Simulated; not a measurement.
Given this structure:

```xyz
6
Lattice="4.9973 0.0000 0.0000 0.0000 4.9973 0.0000 0.0000 0.0000 3.4115" Properties=species:S:1:pos:R:3 pbc="T T T"
Pb    0.0000    0.0000    0.0000
Pb    2.4987    2.4987    1.7057
O     1.5373    1.5373    0.0000
O     0.9614    4.0360    1.7057
O     3.4600    3.4600    0.0000
O     4.0360    0.9614    1.7057
```

What does this file describe?

It has the composition PbO$_{2}$. The symmetry is that of P4_2/mnm (No. 136), on a primitive tetragonal lattice. Prototype: rutile. Atoms per cell: 6 (2 Pb, 4 O). The polyhedra are PbO6 octahedra; they share corners and edges. Each Pb has six O in a distorted octahedral arrangement at 2.17 to 2.18 Å. About every O there are three Pb at 2.17 to 2.18 Å. The bonds build a three-dimensional framework.

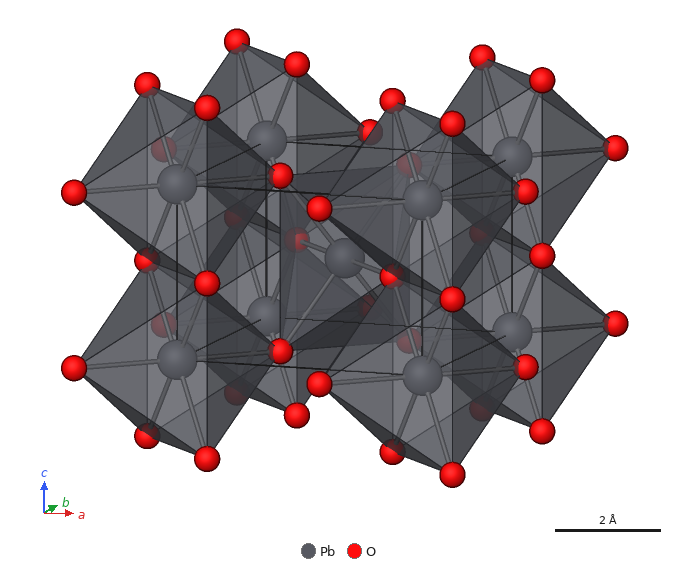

View slightly off an axis, drawn as a polyhedral model. The wireframe shows the conventional unit cell. A few atoms beyond the faces are included. Colours: lead dark grey, oxygen red.

The starting point was a structure as deposited in the Crystallography Open Database. Earlier steps of the study may have refined or changed the cell and positions. A calculation with the program used it as input.

Cost: a run of the PBEsol single point behind this (6 atoms in its input) took 1.9 min of wall time on one thread of Arm Neoverse V1, with a peak memory of 0.64 GiB. Launch command: `dft run input.yaml --threads 1 --pin off --max-ram 2560MiB --backend cpu --events-out ev --progress --plain --runs-dir out`. The host was shared, and the program was a development build.
